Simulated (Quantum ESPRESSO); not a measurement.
## Run report: Cl, optical-spectrum calculation (part 1 of 3)

Cl (P1, 4 atoms in the cell), computed with Kohn-Sham DFT of a periodic cell, PBE, PseudoDojo 0.4 SR PBE stringent, spin-polarised (Quantum ESPRESSO 7.5).

The structure derives from an entry of the Crystallography Open Database.

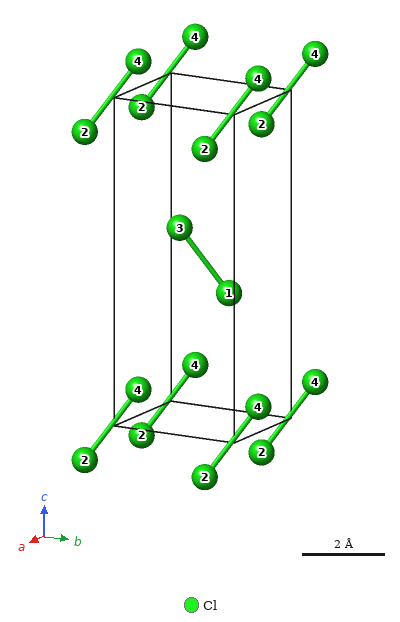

The structure (ball-and-stick view of the cell of the calculation, seen slightly off an axis; atoms are numbered from 1 in the order of the input). An atom can appear more than once, as a periodic image. Near neighbours in the periodic cell (some may lie outside the picture): Cl has 1 Cl at 2.05 to 2.19 Å.

The input
```
&CONTROL
  calculation = 'scf'
  prefix = 'pwscf'
  outdir = './tmp'
  pseudo_dir = './pseudo'
  tprnfor = .true.
  tstress = .true.
  disk_io = 'low'
/
&SYSTEM
  ibrav = 0
  nat = 4
  ntyp = 2
  ecutwfc = 58
  nbnd = 38
  occupations = 'smearing'
  smearing = 'mv'
  degauss = 0.01469973
  nspin = 2
  starting_magnetization(1) = 0.0714
  starting_magnetization(2) = -0.0714
  nosym = .true.
  noinv = .true.
/
&ELECTRONS
  conv_thr = 8d-10
  electron_maxstep = 120
  mixing_beta = 0.3
/
ATOMIC_SPECIES
Cl1   35.4500 Cl.upf
Cl2   35.4500 Cl.upf
CELL_PARAMETERS angstrom
   3.1450000000   -2.2500000000    0.0000000000
   3.1450000000    2.2500000000    0.0000000000
   0.0000000000    0.0000000000    8.2100000000
ATOMIC_POSITIONS crystal
Cl1    0.3767260000    0.6611800000    0.3919530000
Cl2    0.1365190000    0.8188400000    0.8967720000
Cl1    0.6057690000    0.3582860000    0.5927610000
Cl2    0.8771680000    0.1429520000    0.1085550000
K_POINTS automatic
4 4 2 0 0 0
```

File epsilon.in
```
&INPUTPP
  prefix = 'pwscf'
  outdir = './tmp'
  calculation = 'eps'
/
&ENERGY_GRID
  smeartype = 'gauss'
  intersmear = 0.1
  intrasmear = 0
  wmin = 0
  wmax = 25
  nw = 251
/
```

Command:
```bash
OMP_NUM_THREADS=1 pw.x -in pw.in > pw.out
OMP_NUM_THREADS=1 epsilon.x -in epsilon.in > epsilon.out
```

The program's output
```
This program is part of the open-source Quantum ESPRESSO suite
     for quantum simulation of materials; please cite
         "P. Giannozzi et al., J. Phys.:Condens. Matter 21 395502 (2009);
         "P. Giannozzi et al., J. Phys.:Condens. Matter 29 465901 (2017);
         "P. Giannozzi et al., J. Chem. Phys. 152 154105 (2020);
          URL
     in publications or presentations arising from this work. More details at

     G-vector sticks info
     --------------------
     sticks:   dense  smooth     PW     G-vecs:    dense   smooth      PW
     Sum         937     937    273                46863    46863    7381

     Using Slab Decomposition

     bravais-lattice index     =            0
     lattice parameter (alat)  =       7.3075  a.u.
     unit-cell volume          =     784.1027 (a.u.)^3
     number of atoms/cell      =            4
     number of atomic types    =            2
     number of electrons       =        28.00
     number of Kohn-Sham states=           38
     kinetic-energy cutoff     =      58.0000  Ry
     charge density cutoff     =     232.0000  Ry
     scf convergence threshold =      8.0E-10
     mixing beta               =       0.3000
     number of iterations used =            8  plain     mixing
     Exchange-correlation= PBE
                           (   1   4   3   4   0   0   0)

     celldm(1)=   7.307531  celldm(2)=   0.000000  celldm(3)=   0.000000
     celldm(4)=   0.000000  celldm(5)=   0.000000  celldm(6)=   0.000000

     crystal axes: (cart. coord. in units of alat)
               a(1) = (   0.813296  -0.581850   0.000000 )
               a(2) = (   0.813296   0.581850   0.000000 )
               a(3) = (   0.000000   0.000000   2.123104 )

     reciprocal axes: (cart. coord. in units 2 pi/alat)
               b(1) = (  0.614782 -0.859329  0.000000 )
               b(2) = (  0.614782  0.859329 -0.000000 )
               b(3) = ( -0.000000  0.000000  0.471008 )

     PseudoPot. # 1 for Cl read from file:
     Cl.upf
     Pseudo is Norm-conserving + core correction, Zval =  7.0
     Generated using ONCVPSP code by D. R. Hamann
     Using radial grid of 1028 points,  6 beta functions with:
                l(1) =   0
                l(2) =   0
                l(3) =   1
                l(4) =   1
                l(5) =   2
                l(6) =   2

     PseudoPot. # 2 for Cl read from file:
     Cl.upf
     Pseudo is Norm-conserving + core correction, Zval =  7.0
     Generated using ONCVPSP code by D. R. Hamann
     Using radial grid of 1028 points,  6 beta functions with:
                l(1) =   0
                l(2) =   0
                l(3) =   1
                l(4) =   1
                l(5) =   2
                l(6) =   2

     atomic species   valence    mass     pseudopotential
     Cl1               7.00    35.45000     Cl( 1.00)
     Cl2               7.00    35.45000     Cl( 1.00)

     Starting magnetic structure
     atomic species   magnetization
     Cl1             0.071
     Cl2            -0.071

     No symmetry found

   Cartesian axes

     site n.     atom                  positions (alat units)
         1        Cl1    tau(   1) = (   0.8441252   0.1655094   0.8321572  )
         2        Cl2    tau(   2) = (   0.7769901   0.3970082   1.9039406  )
         3        Cl1    tau(   3) = (   0.7840625  -0.1439979   1.2584935  )
         4        Cl2    tau(   4) = (   0.8296599  -0.4272033   0.2304736  )

     number of k points=    32  Marzari-Vanderbilt smearing, width (Ry)=  0.0147
                       cart. coord. in units 2pi/alat
        k(    1) = (   0.0000000   0.0000000   0.0000000), wk =   0.0312500
        k(    2) = (   0.0000000   0.0000000  -0.2355042), wk =   0.0312500
        k(    3) = (   0.1536955   0.2148322   0.0000000), wk =   0.0312500
        k(    4) = (   0.1536955   0.2148322  -0.2355042), wk =   0.0312500
        k(    5) = (  -0.3073910  -0.4296643   0.0000000), wk =   0.0312500
        k(    6) = (  -0.3073910  -0.4296643  -0.2355042), wk =   0.0312500
        k(    7) = (  -0.1536955  -0.2148322   0.0000000), wk =   0.0312500
        k(    8) = (  -0.1536955  -0.2148322  -0.2355042), wk =   0.0312500
        k(    9) = (   0.1536955  -0.2148322   0.0000000), wk =   0.0312500
        k(   10) = (   0.1536955  -0.2148322  -0.2355042), wk =   0.0312500
        k(   11) = (   0.3073910   0.0000000   0.0000000), wk =   0.0312500
        k(   12) = (   0.3073910   0.0000000  -0.2355042), wk =   0.0312500
        k(   13) = (  -0.1536955  -0.6444965   0.0000000), wk =   0.0312500
        k(   14) = (  -0.1536955  -0.6444965  -0.2355042), wk =   0.0312500
        k(   15) = (   0.0000000  -0.4296643   0.0000000), wk =   0.0312500
        k(   16) = (   0.0000000  -0.4296643  -0.2355042), wk =   0.0312500
        k(   17) = (  -0.3073910   0.4296643   0.0000000), wk =   0.0312500
        k(   18) = (  -0.3073910   0.4296643  -0.2355042), wk =   0.0312500
        k(   19) = (  -0.1536955   0.6444965   0.0000000), wk =   0.0312500
        k(   20) = (  -0.1536955   0.6444965  -0.2355042), wk =   0.0312500
        k(   21) = (  -0.6147820   0.0000000   0.0000000), wk =   0.0312500
        k(   22) = (  -0.6147820   0.0000000  -0.2355042), wk =   0.0312500
        k(   23) = (  -0.4610865   0.2148322   0.0000000), wk =   0.0312500
        k(   24) = (  -0.4610865   0.2148322  -0.2355042), wk =   0.0312500
        k(   25) = (  -0.1536955   0.2148322   0.0000000), wk =   0.0312500
        k(   26) = (  -0.1536955   0.2148322  -0.2355042), wk =   0.0312500
        k(   27) = (   0.0000000   0.4296643   0.0000000), wk =   0.0312500
        k(   28) = (   0.0000000   0.4296643  -0.2355042), wk =   0.0312500
        k(   29) = (  -0.4610865  -0.2148322   0.0000000), wk =   0.0312500
        k(   30) = (  -0.4610865  -0.2148322  -0.2355042), wk =   0.0312500
        k(   31) = (  -0.3073910   0.0000000   0.0000000), wk =   0.0312500
        k(   32) = (  -0.3073910   0.0000000  -0.2355042), wk =   0.0312500

     Dense  grid:    46863 G-vectors     FFT dimensions: (  36,  36,  75)

     Generating pointlists ...
     new r_m :   0.2187 (alat units)  1.5984 (a.u.) for type    1
     new r_m :   0.2334 (alat units)  1.7057 (a.u.) for type    2

     Initial potential from superposition of free atoms

     starting charge      28.0000, renormalised to      28.0000
     Starting wfcs are   16 randomized atomic wfcs +   22 random wfcs

     Self-consistent Calculation

     iteration #  1     ecut=    58.00 Ry     beta= 0.30
     Davidson diagonalization with overlap
     ethr =  1.00E-02,  avg # of iterations =  9.0

     Threshold (ethr) on eigenvalues was too large:
     Diagonalizing with lowered threshold

     Davidson diagonalization with overlap
     ethr =  4.22E-04,  avg # of iterations =  3.4

     total energy              =    -131.17066857 Ry
     estimated scf accuracy    <       0.11585625 Ry

     total magnetization       =    -0.00 Bohr mag/cell
     absolute magnetization    =     0.16 Bohr mag/cell

     iteration #  2     ecut=    58.00 Ry     beta= 0.30
     Davidson diagonalization with overlap
     ethr =  4.14E-04,  avg # of iterations =  1.2

     total energy              =    -131.16010589 Ry
     estimated scf accuracy    <       0.04656508 Ry

     total magnetization       =    -0.00 Bohr mag/cell
     absolute magnetization    =     0.13 Bohr mag/cell

     iteration #  3     ecut=    58.00 Ry     beta= 0.30
     Davidson diagonalization with overlap
     ethr =  1.66E-04,  avg # of iterations =  4.3

     total energy              =    -131.16425450 Ry
     estimated scf accuracy    <       0.00087277 Ry

     total magnetization       =     0.00 Bohr mag/cell
     absolute magnetization    =     0.05 Bohr mag/cell

     iteration #  4     ecut=    58.00 Ry     beta= 0.30
     Davidson diagonalization with overlap
     c_bands:  1 eigenvalues not converged
     c_bands:  2 eigenvalues not converged
     ethr =  3.12E-06,  avg # of iterations =  9.9

     total energy              =    -131.16453397 Ry
     estimated scf accuracy    <       0.00022780 Ry

     total magnetization       =     0.00 Bohr mag/cell
     absolute magnetization    =     0.03 Bohr mag/cell

     iteration #  5     ecut=    58.00 Ry     beta= 0.30
     Davidson diagonalization with overlap
     ethr =  8.14E-07,  avg # of iterations =  1.5

     total energy              =    -131.16462962 Ry
     estimated scf accuracy    <       0.00007019 Ry

     total magnetization       =     0.00 Bohr mag/cell
     absolute magnetization    =     0.02 Bohr mag/cell

     iteration #  6     ecut=    58.00 Ry     beta= 0.30
     Davidson diagonalization with overlap
     ethr =  2.51E-07,  avg # of iterations =  1.0

     total energy              =    -131.16465145 Ry
     estimated scf accuracy    <       0.00001068 Ry

     total magnetization       =     0.00 Bohr mag/cell
     absolute magnetization    =     0.01 Bohr mag/cell

     iteration #  7     ecut=    58.00 Ry     beta= 0.30
     Davidson diagonalization with overlap
     ethr =  3.82E-08,  avg # of iterations =  1.7

     total energy              =    -131.16465471 Ry
     estimated scf accuracy    <       0.00000076 Ry

     total magnetization       =     0.00 Bohr mag/cell
     absolute magnetization    =     0.00 Bohr mag/cell

     iteration #  8     ecut=    58.00 Ry     beta= 0.30
     Davidson diagonalization with overlap
     ethr =  2.70E-09,  avg # of iterations =  2.0

     total energy              =    -131.16465521 Ry
     estimated scf accuracy    <       0.00000012 Ry

     total magnetization       =    -0.00 Bohr mag/cell
     absolute magnetization    =     0.00 Bohr mag/cell

     iteration #  9     ecut=    58.00 Ry     beta= 0.30
     Davidson diagonalization with overlap
     ethr =  4.39E-10,  avg # of iterations =  2.0

     total energy              =    -131.16465530 Ry
     estimated scf accuracy    <       0.00000002 Ry

     total magnetization       =    -0.00 Bohr mag/cell
     absolute magnetization    =     0.00 Bohr mag/cell

     iteration # 10     ecut=    58.00 Ry     beta= 0.30
     Davidson diagonalization with overlap
     ethr =  6.72E-11,  avg # of iterations =  2.0

     total energy              =    -131.16465532 Ry
     estimated scf accuracy    <          1.3E-09 Ry

     total magnetization       =    -0.00 Bohr mag/cell
     absolute magnetization    =     0.00 Bohr mag/cell

     iteration # 11     ecut=    58.00 Ry     beta= 0.30
     Davidson diagonalization with overlap
     ethr =  4.67E-12,  avg # of iterations =  2.5

     Magnetic moment per site  (integrated on atomic sphere of radius R)
     atom   1 (R=0.219)  charge=  4.0876  magn=  0.0000
     atom   2 (R=0.233)  charge=  4.4916  magn= -0.0000
     atom   3 (R=0.219)  charge=  4.0900  magn=  0.0000
     atom   4 (R=0.233)  charge=  4.4920  magn= -0.0000

     End of self-consistent calculation

 ------ SPIN UP ------------

          k = 0.0000 0.0000 0.0000 (  5845 PWs)   bands (ev):

   -16.0315 -15.0341 -12.4279 -11.8620  -4.6939  -3.7384  -2.1870  -1.7290
    -1.4932  -1.0673  -0.4733  -0.2211   0.1038   0.2356   2.0844   2.9087
     7.4161   8.2457   9.0238  10.4338  10.4486  10.9866  11.5446  12.1673
    12.2744  12.8785  13.1673  13.4450  14.5374  14.6669  15.3850  16.4000
    16.5235  16.6508  16.9239  17.4413  18.2231  18.3569

          k = 0.0000 0.0000-0.2355 (  5850 PWs)   bands (ev):

   -16.0210 -15.0623 -12.1807 -12.1013  -4.5490  -3.9871  -1.9857  -1.7061
    -1.3939  -1.0690  -0.5123  -0.3909   0.1388   0.1830   2.1115   2.7452
     7.8373   8.1850   9.7850   9.9656  10.4162  10.6222  12.0833  12.1738
    12.3244  12.6495  12.8350  13.1887  14.0237  14.1965  15.3983  15.5002
    16.0493  16.3717  17.8254  18.0773  19.2901  19.6863

          k = 0.1537 0.2148 0.0000 (  5854 PWs)   bands (ev):

   -15.9377 -14.9426 -12.3790 -11.9859  -4.7301  -3.9277  -2.5804  -2.0466
    -1.9855  -1.3603  -0.1384  -0.0451   0.1355   0.2578   2.1277   2.8679
     8.2797   8.7679   9.6672   9.8443  10.6942  11.2575  11.6265  12.5992
    12.8179  13.0780  13.5479  13.7135  14.2730  14.4625  15.2690  15.8571
    16.6166  16.6866  17.1142  17.6962  17.9173  18.8639

          k = 0.1537 0.2148-0.2355 (  5840 PWs)   bands (ev):

   -15.9320 -14.9579 -12.2105 -12.1497  -4.6108  -4.0698  -2.5730  -2.0419
    -1.9821  -1.3568  -0.1353  -0.0527   0.1763   0.2069   2.1862   2.8405
     8.2830   8.6645   9.9860  10.0754  10.8049  10.9406  11.8225  11.9447
    12.7450  12.8672  13.2337  13.4292  14.6636  14.7944  15.4668  15.6261
    16.9110  17.0469  17.5442  17.6634  18.1180  18.3907

          k =-0.3074-0.4297 0.0000 (  5836 PWs)   bands (ev):

   -15.8381 -14.8450 -12.2709 -12.1838  -4.6986  -4.2642  -2.8714  -2.4283
    -2.0575  -1.4665  -0.2321  -0.1159   0.1994   0.2427   2.3097   2.9180
     8.6102   8.9107  10.0165  10.3542  11.5371  11.7056  12.2943  12.4943
    13.1282  13.2009  13.5290  13.7109  14.2711  14.3337  16.0569  16.2146
    16.4153  16.5094  17.2362  17.4292  18.2371  18.5239

          k =-0.3074-0.4297-0.2355 (  5860 PWs)   bands (ev):

   -15.8378 -14.8452 -12.2503 -12.2071  -4.6309  -4.0821  -3.1834  -2.6130
    -2.1113  -1.4937   0.0114   0.0535   0.2951   0.3374   2.1364   2.8179
     8.6980   9.0693  10.3305  10.4643  10.7405  11.0403  11.5293  11.8314
    13.6495  13.7642  14.6513  14.8075  14.9883  15.2002  15.3934  15.6397
    16.5540  16.6205  16.8027  16.9574  17.4985  17.6752

          k =-0.1537-0.2148 0.0000 (  5854 PWs)   bands (ev):

   -15.9377 -14.9426 -12.3790 -11.9859  -4.7301  -3.9277  -2.5804  -2.0466
    -1.9855  -1.3603  -0.1384  -0.0451   0.1355   0.2578   2.1277   2.8679
     8.2797   8.7679   9.6672   9.8443  10.6942  11.2575  11.6265  12.5992
    12.8179  13.0780  13.5479  13.7135  14.2730  14.4625  15.2690  15.8571
    16.6166  16.6866  17.1142  17.6962  17.9173  18.8639

          k =-0.1537-0.2148-0.2355 (  5840 PWs)   bands (ev):
```

Run time: the Quantum ESPRESSO run behind this (4 atoms in its input) took 2.9 min (wall time) on one thread of AMD EPYC 7B13 (Zen 3). The host was shared, so the time is rough.
